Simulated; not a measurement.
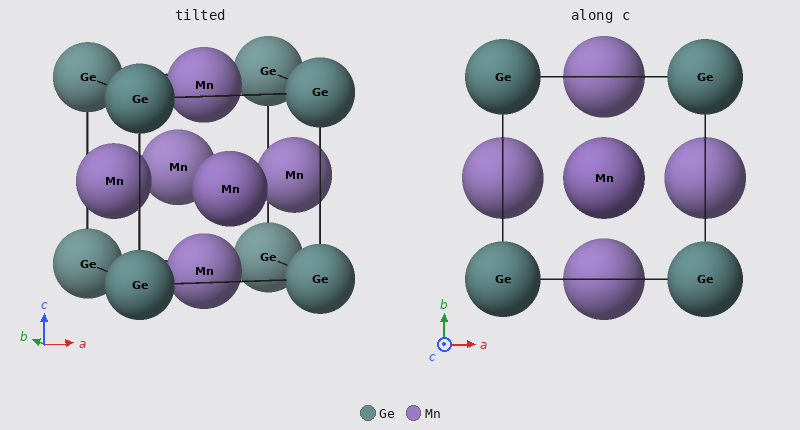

View slightly off an axis and along the c axis, drawn as a spheres-only model. The wireframe shows the conventional unit cell.

Cell dimensions are a = 3.80 Å, b = 3.80 Å, c = 3.80 Å, α = 90.00°, β = 90.00°, γ = 90.00°.

Read off the composition.

Answer. Mn3Ge. The cell holds 3 Mn, 1 Ge, counting shared atoms by their share.

Space group?

Answer. Pm-3m (No. 221), with Ge on 1a and Mn on 3c.

Structure type?

Answer. Cu₃Au (L1₂) type.

The initial geometry was a structure as deposited in the Crystallography Open Database. Earlier steps of the study may have refined or changed the cell and positions. It was the input of a calculation with the program.

At this level of theory the cell isn't at rest (stretched, at -25 GPa), so its distances can differ from those at equilibrium, the more so the softer the solid.

Run time: the run behind this (4 atoms in its input) needed 5.3 s of wall time on 2 threads (processor not recorded). The program was a development build.
